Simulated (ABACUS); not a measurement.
**Energy of Ge along an even scaling of the cell**

System: Ge (I4₁/amd, 2 atoms in the cell).
Method: Kohn-Sham DFT of a periodic cell, PBE, PseudoDojo NC SR 0.4.1 PBE standard, no spin polarisation (ABACUS 3.10.1).

The 7 runs differ only in the geometry, by an even scaling of the cell at fixed fractional positions. The structure derives from a Materials Project entry.

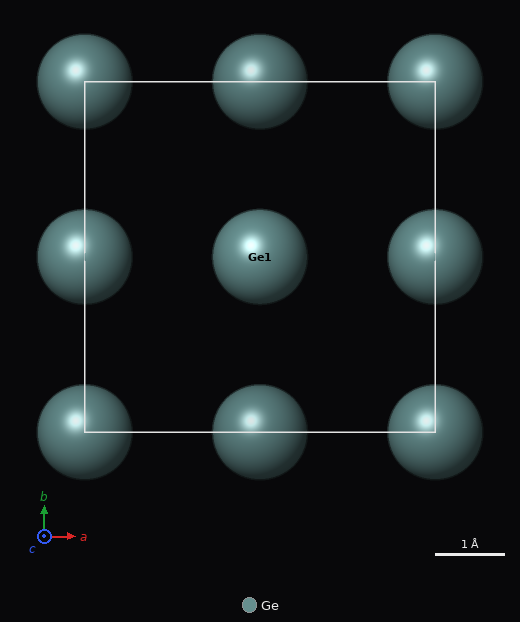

Figure 1. The structure of run 4 (spheres-only view of the cell 2 times as large as that of the calculation, set on its symmetry axes, along the c axis; atoms are numbered from 1 in the order of the input).

### Input file of run 4
```
INPUT_PARAMETERS
suffix              Ge
calculation         scf
basis_type          pw
pseudo_dir          ./
symmetry            1
dft_functional      pbe
ecutwfc             79
pseudo_rcut         10
nspin               1
nbands              18
ks_solver           dav
smearing_method     fd
smearing_sigma      0.00367493
scf_thr             1e-08
scf_nmax            100
mixing_type         broyden
mixing_beta         0.7
cal_force           1
cal_stress          1
kpar                4
```

### File STRU of run 4
```
ATOMIC_SPECIES
Ge 72.6300 Ge.upf

LATTICE_CONSTANT
1.8897261246

LATTICE_VECTORS
-2.5744897190 2.5744897190 1.3974126432
2.5744897190 -2.5744897190 1.3974126432
2.5744897190 2.5744897190 -1.3974126432

ATOMIC_POSITIONS
Direct

Ge
0.0
2
0.5000000000 0.5000000000 0.0000000000 1 1 1
0.2500000000 0.7500000000 0.5000000000 1 1 1
```

### File KPT of run 4
```
K_POINTS
0
Gamma
11 11 11 0 0 0
```

Command:
```bash
OMP_NUM_THREADS=1 mpirun -np 4 abacus > log
```

Run 6 differs from it as follows:
```diff
--2.5744897190 2.5744897190 1.3974126432
-2.5744897190 -2.5744897190 1.3974126432
-2.5744897190 2.5744897190 -1.3974126432
+-2.6083684688 2.6083684688 1.4158017605
+2.6083684688 -2.6083684688 1.4158017605
+2.6083684688 2.6083684688 -1.4158017605
```

### Results, with one run withheld

| run | volume per atom (Å³) | free energy per atom, from the lowest run given (meV) | pressure (GPa) |
| --- | --- | --- | --- |
| 1 | 17.413 | 49.12 | 9.09 |
| 2 | 17.783 | 30.59 | 6.94 |
| 3 | 18.154 | 16.79 | 5.01 |
| 4 | 18.524 | 7.21 | 3.28 |
| 5 | 18.895 | 1.47 | 1.71 |
| 6 | 19.265 | ? | ? |
| 7 | 19.636 | 0.00 | −0.99 |

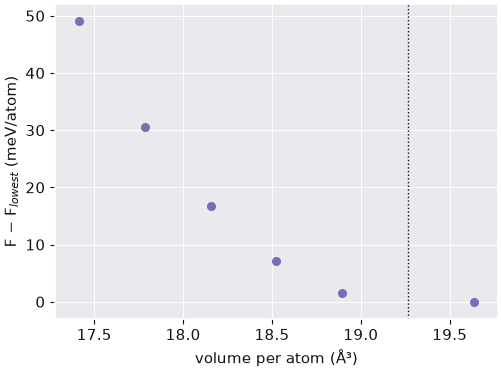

Figure 2. Free energy per atom of the runs given; the dotted line marks run 6.

Estimate the energy of run 6 from the others.

A cubic polynomial in V^(−2/3) (the Birch–Murnaghan form), fitted to the 6 runs given, misses them by at most 0.02 meV per atom. With x = V^(−2/3) − 0.14360 Å⁻², it reads F = 10.541 + 4735.7 x + 4.9364e+05 x² + 6.9112e+05 x³ (meV per atom). At run 6 it gives −0.82 meV per atom, and the run itself gives −0.83. The slope of the fit gives a pressure −dF/dV of 0.30 GPa there, and the run prints 0.29 GPa. The fit has its minimum at 19.348 Å³ per atom, where V d²F/dV² gives 68.5 GPa. Cell shape and fractional positions are held, so this is the stiffness under even scaling; the relaxed bulk modulus wasn't computed.

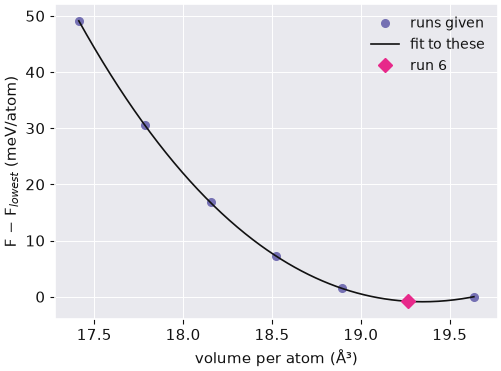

Figure 3. The fit and the withheld run.

### Some lines of the output (run 6)
```
[...]
                          Volume (Bohr^3) = 260.014
                             Volume (A^3) = 38.5301
 E_Fermi        0.8671674512         11.7984184564
 E_Fermi        0.8630908196         11.7429530381
 E_Fermi        0.8627001406         11.7376375776
 E_Fermi        0.8629803815         11.7414504510
 E_Fermi        0.8628968136         11.7403134510
 E_KS(sigma->0) -357.2522348486      -4860.6660171756
 E_Fermi        0.8629067231         11.7404482760
 final etot is -4860.6699194 eV
 EFERMI = 11.740448276 eV
 TOTAL-PRESSURE: 2.904339 KBAR
 !FINAL_ETOT_IS -4860.6699193927543092 eV
```

Timing: 7 timed runs behind this (PBE equation of state; inputs of 2 atoms) took 64 to 80 s of wall time each (median 74 s), on 4 MPI ranks of Intel Xeon Platinum 8259CL (Skylake/Cascade Lake). The hosts were shared with other jobs.
